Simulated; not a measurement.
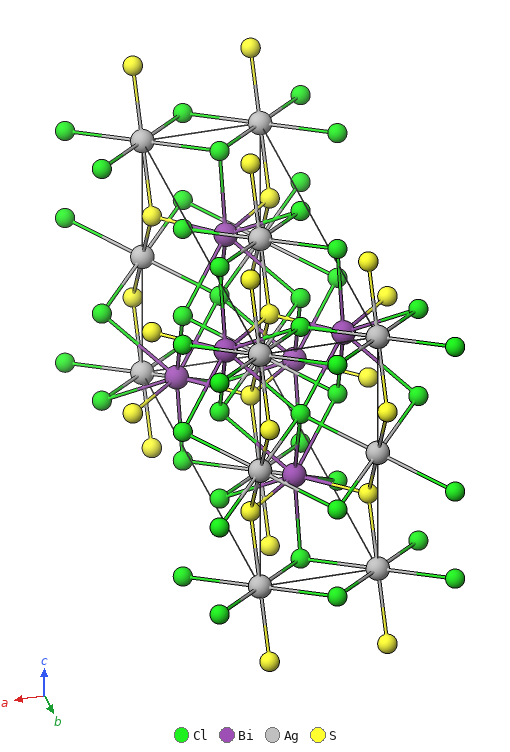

The figure gives a ball-and-stick picture of the atoms, viewed along [111]. The frame is the conventional unit cell; atoms at its boundary are shown with their periodic copies. Some neighbours outside the box are added.

Size of the cell: a = 3.93 Å, b = 13.57 Å, c = 8.74 Å, α = 90.00°, β = 90.00°, γ = 90.00°.

The composition is AgBiSCl$_{2}$.

Which of the Bravais lattices applies?

Answer. Base-centred orthorhombic.

What does the coordination shell of Cl look like?

Answer. Each Cl has three Bi and two Ag (about 2.8 to 3.2 Å to Bi, 2.9 Å to Ag).

Describe the environment of the Bi atoms.

Answer. Six Cl and two S (about 2.8 to 3.2 Å to Cl, 2.6 Å to S).

How do the bonded atoms link up through the crystal?

Answer. The bonds build a three-dimensional framework.

The geometry is that of a structure as deposited in the Crystallography Open Database, scaled to 97.0 % of the listed volume, without relaxation. It was the input of a calculation with the program.

At this level of theory the cell isn't at rest (force components up to 0.6 eV/Å), so its distances can differ from those at equilibrium, the more so the softer the solid.

The run behind this (10 atoms in its input) took 2.1 min (wall time) on one thread of Arm Neoverse V1. The command was `dft run input.yaml --threads 1 --pin off --max-ram 2560MiB --backend cpu --events-out ev --progress --plain --runs-dir out`. The host was shared, and the program was a development build.
